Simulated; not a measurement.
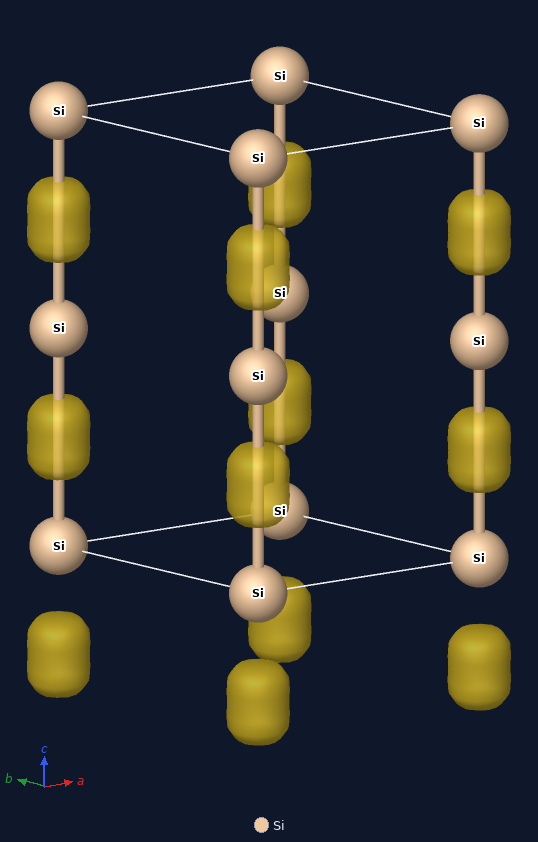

Si. Isosurface of the electron localisation function at 0.85 (yellow), seen at an oblique angle. Only the valence region is drawn (cores and ρ < 0.01 e/Å³ removed). Sticks mark near contacts.

Space group P6/mmm; a cell that goes back to a database of computed crystals (as listed there, or changed since), not necessarily the ambient phase.

These are results of an electronic-structure code, DFT r2SCAN, scalar-relativistic, plane waves, PAW, not measurements.

Core electrons are frozen (PAW), and the valence fields are smoothed inside the atomic spheres.

Input

```
crystal:
  lattice:
    - [2.6290009014, 0.0, 0.0]
    - [-1.3145004507, 2.2767815672, 0.0]
    - [0.0, 0.0, 4.9875981514]
  atoms:
    - { symbol: Si, position: [0.0, 0.0, 0.0] }
    - { symbol: Si, position: [0.0, 0.0, 0.5] }
basis:
  ecutwfc: 500
kpoints:
  mp_grid: { grid: [12, 12, 8] }
hamiltonian:
  xc: r2scan
scf:
  occupations: { method: gaussian, width: 0.15 }
output:
  forces: true
  stress: true
  eigenvalues: true
  write_density: true
  write_potential: true
  elf: true
  volumetric_format: npy
```

Run with:

```sh
dft run input.yaml --threads 2 --pin off --max-ram 5120MiB --backend cpu --events-out ev --progress --plain --runs-dir out
```

Question: Where are the electrons localised?

Answer: At this value the surface marks out two regions between bonded Si–Si atoms, counted in one cell of 2 atoms. Regions shared between cells count once. Profiles from the grid: Si–Si (2.49 Å): the ELF peaks at about 0.90 between the atoms.

Question: Metal or insulator at this level of theory?

Answer: It is metallic or semimetallic at this level of theory: no gap opens.
